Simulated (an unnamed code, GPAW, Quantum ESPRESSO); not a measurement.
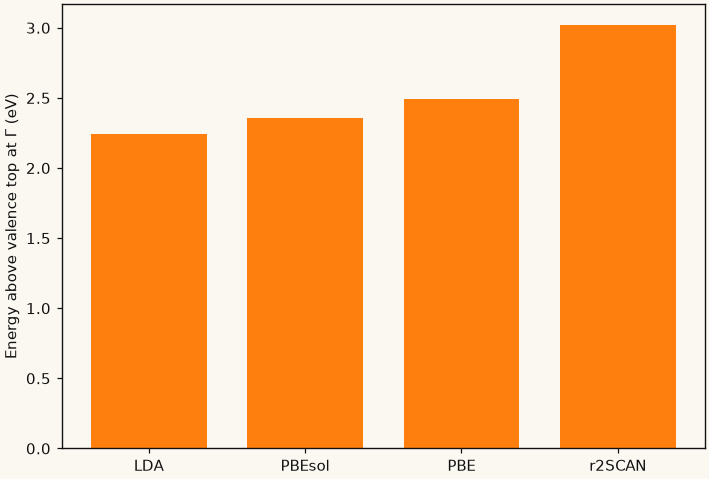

Lowest conduction level at Γ, counted from the valence-band top at Γ, by several methods on one cell of antifluorite-type Na2S, space group Fm-3m (No. 225), 3 atoms in the primitive cell; cubic a = 6.547 Å. All runs are without spin-orbit coupling and carry no moments.

```
method      program  Γ (eV)
   LDA         GPAW    2.24
PBEsol  unnamed LAPW    2.36
   PBE         GPAW    2.49
r2SCAN         GPAW    3.02
```

### What does PBE0 give? It was run as: PBE0, SG15 PBE 1.2, 6×6×6 k mesh, 952 eV cutoff, fixed occupations (Quantum ESPRESSO).

Exact exchange opens the gap over the semilocal values shown, the highest of which is 3.02 eV (r2SCAN) at Γ. PBE0 gives 4.13 eV at Γ, which is +1.64 eV from PBE at Γ.

### How do the methods rank at Γ?

From low to high: LDA 2.24, PBEsol 2.36, PBE 2.49, r2SCAN 3.02, PBE0 4.13 eV.

Settings. LDA: the program's PAW data sets (release 1.2.1) made for this functional, 7×7×7 k mesh, 800 eV cutoff, Fermi-Dirac smearing of 0.05 eV (GPAW 26.7.0). PBEsol: all-electron LAPW, 7×7×7 k mesh, Fermi-Dirac smearing of 0.05 eV (unnamed code). PBE: GPAW PAW data sets (gpaw-data 1.2.1), 7×7×7 k mesh, 800 eV cutoff, Fermi-Dirac smearing of 0.05 eV (GPAW 26.7.0). r2SCAN: GPAW PAW data sets (gpaw-data 1.2.1), 7×7×7 k mesh, 800 eV cutoff, Fermi-Dirac smearing of 0.05 eV (GPAW).

These are five of the 7 methods that were run on this cell. The runs come from different programs and meshes, which adds differences of its own. LDA, GGA and most meta-GGA functionals understate gaps. r2SCAN: the PAW data sets were made with another functional. PBE0: the potentials were made for another functional.

Wall time of the runs with 3 atoms in the input: PBEsol band structure in the unnamed code, 3.2 s on 2 threads. They ran on various Arm Neoverse and Intel Xeon processors. Time covers all that its run computed. The hosts were shared, and the unnamed code was a development build. Quantum ESPRESSO was version 7.5.
